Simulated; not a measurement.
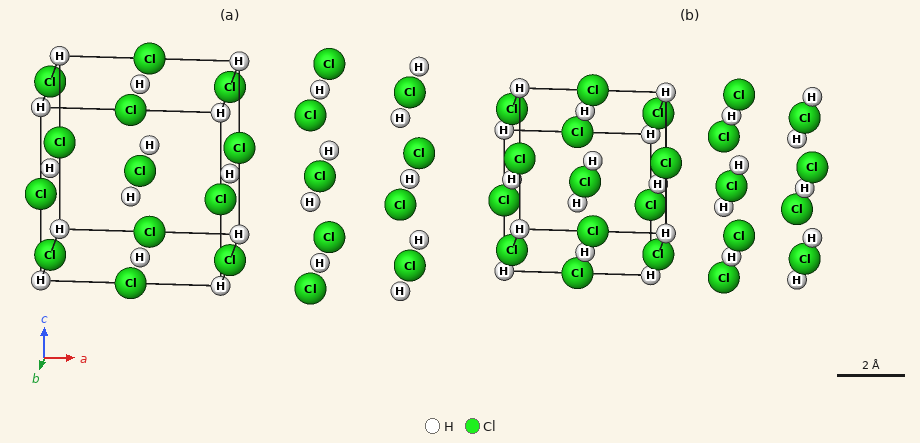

The structure of a crystal of HCl (set up in Fm-3m) (coarse preliminary run) before (left) and after (right) a relaxation, at one scale.

Style: ball-and-stick. Shown: the conventional cell (4 times the calculation's cell), repeated 2 × 1 × 1 with one cell outlined, from a free direction. Lengths and directions refer to the drawn axes.

Level of theory: DFT PBEsol, scalar-relativistic, plane waves, PAW. Set-up: plane-wave cutoff 420 eV; k-point mesh 6 × 6 × 6; occupations gaussian; smearing width 0.1 eV; no spin polarisation; cell and atoms relaxed; force threshold 0.05 eV/Å; at most 80 steps.

> Summarise the run.

After 5 accepted moves (6 points after the start) the energy has fallen by 547 meV per atom. All forces vanish by symmetry, so only the cell relaxes. Pressure: −10.32 GPa at the start and 0.03 GPa at the end. At 1 point the geometry stayed and the basis and grid were re-selected for the new cell (energy shift of 0.7 meV per atom at most each time). No atom moves by more than 0.005 Å relative to the cell. The drawn cell changes as follows: a = b = c 5.475 → 4.457 Å (−18.6 %); the volume changes by −46.1 %. The space group stays Fm-3m (No. 225).

Limits of the set-up: without a dispersion correction the spacing of layers or molecules that only dispersion holds together is unreliable.

Run time: the PBEsol cell relaxation behind this (2 atoms in its input) needed 3.1 s of wall time on one thread of Arm Neoverse V2, with a peak memory of 0.27 GiB. Command: `dft run input.yaml --threads 1 --pin off --max-ram 2560MiB --backend cpu --events-out ev --progress --plain --runs-dir out`. The host was shared, so the time is rough. The program was a development build.
